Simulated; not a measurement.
# What a change does: single-point calculation on Al₂Ru

System: Al₂Ru (Fddd, 6 atoms in the cell).
Method of run 1: DFT PBE, scalar-relativistic, plane waves, PAW, no spin polarisation.

The structure derives from a Materials Project entry. Text and figures count atoms from 1; the logs count them from 0 in places.

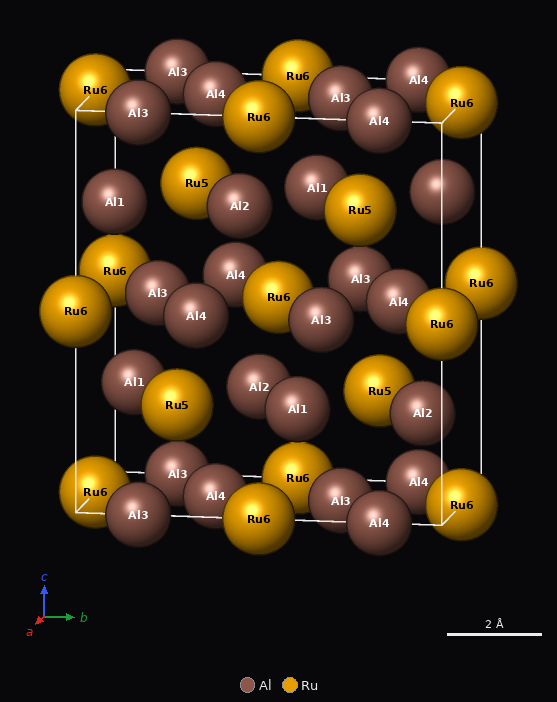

Figure 1. The structure (spheres-only view of the cell 4 times as large as that of the calculation, set on its symmetry axes, seen slightly off an axis; atoms are numbered from 1 in the order of the input). An atom can appear more than once, as a periodic image.

### The input, run 1
```yaml
crystal:
  lattice:
    - [0.0, 3.9898374997, 4.3915250777]
    - [2.3524746913, 0.0, 4.3915250777]
    - [2.3524746913, 3.9898374997, 0.0]
  atoms:
    - { symbol: Al, position: [0.07906103, 0.42093897, 0.07906103] }
    - { symbol: Al, position: [0.42093897, 0.07906103, 0.42093897] }
    - { symbol: Al, position: [0.17093897, 0.82906103, 0.17093897] }
    - { symbol: Al, position: [0.82906103, 0.17093897, 0.82906103] }
    - { symbol: Ru, position: [0.75, 0.75, 0.75] }
    - { symbol: Ru, position: [0.5, 0.5, 0.5] }
basis:
  ecutwfc: 420
kpoints:
  mp_grid: { grid: [10, 10, 10] }
hamiltonian:
  xc: pbe
scf:
  occupations: { method: gaussian, width: 0.01 }
output:
  forces: true
  stress: true
  eigenvalues: true
```

Launched with:
```bash
dft run input.yaml --threads 1 --pin off --max-ram 2560MiB --backend cpu --events-out ev --progress --plain --runs-dir out
```

Hardware: 1 thread of Intel Xeon (Granite Rapids), 192 GiB of memory available, shared host.

### Output, shortened to warnings, some set-up lines, iterations and results (run 1)
```
Basis set: ecut = 420 eV, 1625 PW (Γ), exchange–correlation on 80×72×64 points (8 copies of the dense FFT grid, shifted against one another)
Symmetry: 8 space group operations
k-points: 171 of 1000
Initial density: superposition of atomic densities (neutral atoms: chi_scale 0, normalization atom), corrected by the library's trained network
[...]
SCF iter   1: F=—  HF=-13911.526245 eV  |F-HF|=—  |Δ(HF+E_count)|=         —  Δρ=3.78e-3  dr2=1.03e-2  ethr=1.77e-3  ⟨swp⟩=7.1  Hψ=22702  notcnv=0
SCF iter   2: F=—  HF=-13911.525363 eV  |F-HF|=—  |Δ(HF+E_count)|=   8.83e-4  Δρ=1.60e-3  dr2=8.99e-4  ethr=2.34e-5  ⟨swp⟩=2.3  Hψ=9409  notcnv=0  defer=250
SCF iter   3: F=—  HF=-13911.525624 eV  |F-HF|=—  |Δ(HF+E_count)|=   2.61e-4  Δρ=4.15e-4  dr2=4.43e-5  ethr=2.04e-6  ⟨swp⟩=2.5  Hψ=7712  notcnv=0  defer=79
SCF iter   4: F=—  HF=-13911.525622 eV  |F-HF|=—  |Δ(HF+E_count)|=   1.86e-6  Δρ=2.50e-5  dr2=3.98e-7  ethr=1.01e-7  ⟨swp⟩=2.1  Hψ=7112  notcnv=0  defer=79
SCF iter   5: F=-13911.525622 eV  HF=-13911.525622 eV  |F-HF|=1.71e-9  |Δ(HF+E_count)|=   4.52e-8  Δρ=6.34e-6  dr2=1.44e-8  ethr=9.04e-10  ⟨swp⟩=2.3  Hψ=7180  notcnv=0  …
SCF iter   6: F=-13911.525622 eV  HF=-13911.525622 eV  |F-HF|=2.91e-10  |Δ(HF+E_count)|=   2.29e-9  Δρ=1.14e-6  dr2=5.69e-10  ethr=3.27e-11  ⟨swp⟩=3.7  Hψ=15146  notcnv=0
SCF 1 converged in 6 iterations: F = -13911.525622 eV  dr2 = 5.69e-10
SCF converged after 6 iterations
Free energy (F): -13911.525622 eV
Harris-Foulkes:  -13911.525622 eV  (|F-HF|=2.91e-10)
Internal energy: -13911.525622 eV  (E = F + TS)
E sigma→0 (E₀):  -13911.525622 eV
Fermi energy:    14.228942 eV
--- Per-component energies (eV) ---
  E_band       = -286.796851
  E_kinetic    = 1133.771724
  E_local      = -4203.656035  (includes V_loc(G=0)·N_el)
  E_nonlocal   = 728.927142
  E_hartree    = 1558.217889
  E_xc         = -545.804878
  E_vxc        = -601.819376  (∫ρ·V_xc dr)
  E_paw        = -8793.073279  (= ΣΔE_a)
  E_vpaw       = -460.456361  (= ΣTr[D̂ρ^β])
  E_aug_tail   = -0.000366  (compensation charges beyond the density's cutoff)
  E_ewald      = -3789.907819
  E_smearing   = -0.000000  (= −TS)
  E_closure    = 0.000000  (closes the sum)
  Σ components = -13911.525622   (vs F -13911.525622, Δ=0.00e0)
--- Forces (eV/Å), atoms counted from 1 ---
  atom   1  Al     0.00000000     0.02831979     0.00000000
  atom   2  Al     0.00000000    -0.02831979     0.00000000
  atom   3  Al     0.00000000    -0.02831979     0.00000000
  atom   4  Al     0.00000000     0.02831979     0.00000000
  atom   5  Ru    -0.00000000     0.00000000     0.00000000
  atom   6  Ru     0.00000000     0.00000000     0.00000000
  max |Σ_I F_I| component: 0.00e0 eV/Å
--- Stress (GPa, compression-positive) ---
        3.824850       0.000000       0.000000
        0.000000       4.012822       0.000000
        0.000000       0.000000       3.772262
  P = ⅓ Tr σ = 3.8700 GPa (38.700 kbar)
```

Run 2 used a changed input.

### The two runs side by side

```csv
quantity,run 1,run 2
outcome,converged,converged
free energy per atom (eV),−2318.5876,−2262.0506
gap on the mesh (eV),0.09,0.07
pressure (GPa),3.87,−4.72
largest force (eV/Å),0.028,0.053
SCF iterations,6,6
irreducible k-points,171,171
plane waves at Γ,1625,1625
wall time (shared host),11 s,9.8 s
```

What was changed in the input?

The change (lines with − go, lines with + come):
```diff
-  xc: pbe
+  xc: lda
```

The total energies belong to different methods, so their difference says nothing on which is more stable or more accurate. The pressure goes from 3.87 to −4.72 GPa. The largest force goes from 0.028 to 0.053 eV/Å. The functional changes from PBE to LDA. Along LDA, PBEsol, PBE and RPBE the binding weakens and the preferred volume grows, so the same cell is under more pressure with the later ones. The number of SCF iterations is the same.

### Output, shortened to warnings, some set-up lines, iterations and results (run 2)
```
Basis set: ecut = 420 eV, 1625 PW (Γ)
Symmetry: 8 space group operations
k-points: 171 of 1000
Initial density: superposition of atomic densities (neutral atoms: chi_scale 0, normalization atom), corrected by the library's trained network
[...]
SCF iter   1: F=—  HF=-13572.308096 eV  |F-HF|=—  |Δ(HF+E_count)|=         —  Δρ=6.35e-3  dr2=2.81e-2  ethr=1.77e-3  ⟨swp⟩=7.1  Hψ=22708  notcnv=0
SCF iter   2: F=—  HF=-13572.303853 eV  |F-HF|=—  |Δ(HF+E_count)|=   4.24e-3  Δρ=2.49e-3  dr2=2.23e-3  ethr=6.39e-5  ⟨swp⟩=2.5  Hψ=8194  notcnv=0  defer=248
SCF iter   3: F=—  HF=-13572.303597 eV  |F-HF|=—  |Δ(HF+E_count)|=   2.56e-4  Δρ=5.47e-4  dr2=8.77e-5  ethr=5.06e-6  ⟨swp⟩=2.6  Hψ=7276  notcnv=0  defer=78
SCF iter   4: F=—  HF=-13572.303601 eV  |F-HF|=—  |Δ(HF+E_count)|=   3.52e-6  Δρ=4.65e-5  dr2=1.54e-6  ethr=1.99e-7  ⟨swp⟩=2.5  Hψ=7272  notcnv=0  defer=78
SCF iter   5: F=-13572.303601 eV  HF=-13572.303601 eV  |F-HF|=2.03e-8  |Δ(HF+E_count)|=   9.93e-8  Δρ=9.79e-6  dr2=5.57e-8  ethr=3.51e-9  ⟨swp⟩=2.0  Hψ=7350  notcnv=0  …
SCF iter   6: F=-13572.303601 eV  HF=-13572.303601 eV  |F-HF|=2.00e-11  |Δ(HF+E_count)|=   7.66e-9  Δρ=1.63e-6  dr2=9.26e-10  ethr=1.27e-10  ⟨swp⟩=3.7  Hψ=16645  notcnv=0
SCF 1 converged in 6 iterations: F = -13572.303601 eV  dr2 = 9.26e-10
SCF converged after 6 iterations
Free energy (F): -13572.303601 eV
Harris-Foulkes:  -13572.303601 eV  (|F-HF|=2.00e-11)
Internal energy: -13572.303601 eV  (E = F + TS)
E sigma→0 (E₀):  -13572.303601 eV
Fermi energy:    13.958277 eV
--- Per-component energies (eV) ---
  E_band       = -296.554130
  E_kinetic    = 1133.789733
  E_local      = -4217.316433  (includes V_loc(G=0)·N_el)
  E_nonlocal   = 742.228204
  E_hartree    = 1557.299450
  E_xc         = -541.791898
  E_vxc        = -601.870596  (∫ρ·V_xc dr)
  E_paw        = -8457.970601  (= ΣΔE_a)
  E_vpaw       = -467.984900  (= ΣTr[D̂ρ^β])
  E_aug_tail   = -0.000473  (compensation charges beyond the density's cutoff)
  E_ewald      = -3789.907819
  E_core_change = 1.366236  (= ΣΔE_core)
  E_smearing   = -0.000000  (= −TS)
  E_closure    = -0.000000  (closes the sum)
  Σ components = -13572.303601   (vs F -13572.303601, Δ=0.00e0)
--- Forces (eV/Å), atoms counted from 1 ---
  atom   1  Al     0.00000000    -0.05308127     0.00000000
  atom   2  Al     0.00000000     0.05308127     0.00000000
  atom   3  Al     0.00000000     0.05308127     0.00000000
  atom   4  Al     0.00000000    -0.05308127     0.00000000
  atom   5  Ru     0.00000000     0.00000000     0.00000000
  atom   6  Ru    -0.00000000     0.00000000     0.00000000
  max |Σ_I F_I| component: 1.39e-17 eV/Å
--- Stress (GPa, compression-positive) ---
       -4.844164       0.000000       0.000000
        0.000000      -4.132343       0.000000
        0.000000       0.000000      -5.177445
  P = ⅓ Tr σ = -4.7180 GPa (-47.180 kbar)
```
